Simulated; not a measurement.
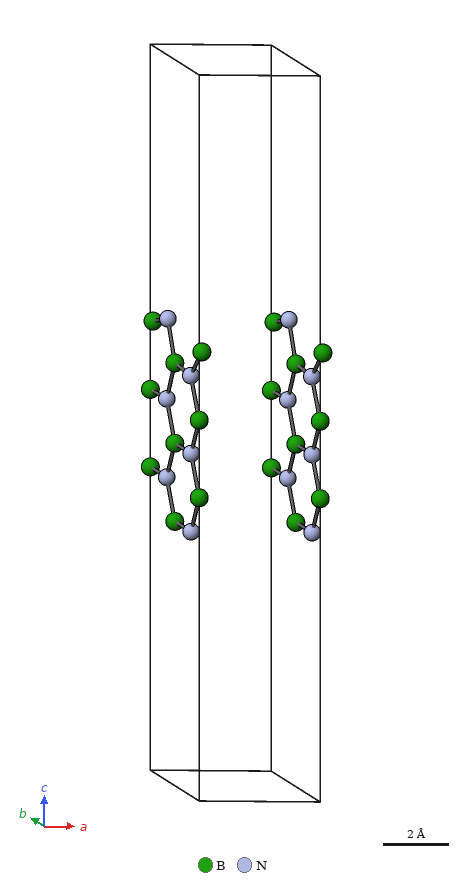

This ball-and-stick model is shown from the side at a slight tilt. The wireframe shows the simulation cell.

BN, a = 3.77 Å, b = 4.34 Å, c = 23.26 Å, α = 90.00°, β = 90.00°, γ = 112.55°.

Electronic-structure method: DFT PBEsol, scalar-relativistic, plane waves, PAW. Parameters: wavefunction cutoff 420 eV, k-point mesh 8×7×1, Gaussian smearing of 0.05 eV, no spin polarisation.

Question: Classify it as metallic or gapped, with the value.

Answer: A semiconductor at this level, with a gap of 1.18 eV on the k-mesh (the true edges may lie between mesh points, so the gap can be somewhat smaller).

The model was built from a structure based on an entry of the Materials Project, from which, or from its relaxed cell, a slab was cut. The atoms were relaxed in a fixed cell with DFT PBEsol, scalar-relativistic, plane waves, PAW, but for six held in place.

Some atoms or directions were held in place while the rest relaxed, and force components of up to 5.9 eV/Å remain.

Time and hardware: a run of the PBEsol relaxation behind this (12 atoms in its input) took 2 min (wall time) on one thread of Intel Xeon 6975P-C (Granite Rapids), with a peak memory of 0.68 GiB. The host was shared, so the time is rough. The program was a development build.
